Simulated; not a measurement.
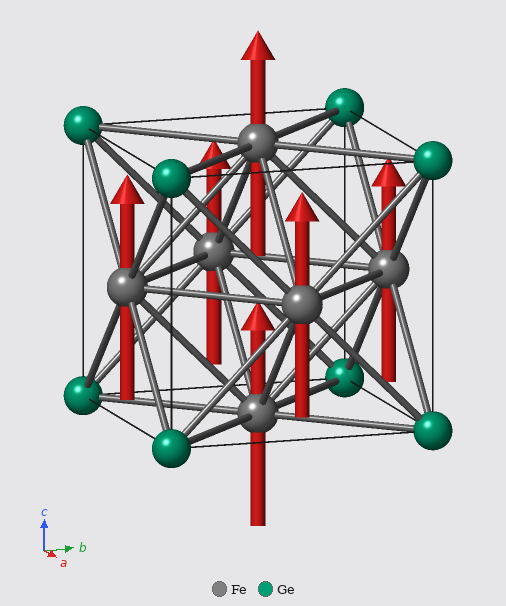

We look at a ball-and-stick model of the crystal slightly off an axis. The edges of the simulation cell are marked. Arrows are the site magnetic moments above 0.25 μB; longer means larger, and red and blue are up and down (without spin-orbit coupling the axis itself is arbitrary).

This is the state reached for Fe3Ge. The numbers come from DFT PBEsol, scalar-relativistic, plane waves, PAW, using a 420 eV plane-wave basis, k-mesh 12×12×12, Gaussian smearing of 0.1 eV, collinear spins.

Classify the order and state the moments.

Answer. Ferromagnetic (within this cell). Site moments: 3 Fe +2.1 μB. The net spin moment of the whole cell is 6.2 μB.

It goes back to a structure as deposited in the Crystallography Open Database, with elements exchanged, so it need not be a known form of the compound. What is shown is the relaxed result from DFT PBEsol, scalar-relativistic, plane waves, PAW.

Time and hardware: the PBEsol cell relaxation behind this (4 atoms in its input) took 74 s (wall time) on one thread of Arm Neoverse V2, with a peak memory of 0.53 GiB. The host was shared, so the time is rough. The program was a development build.
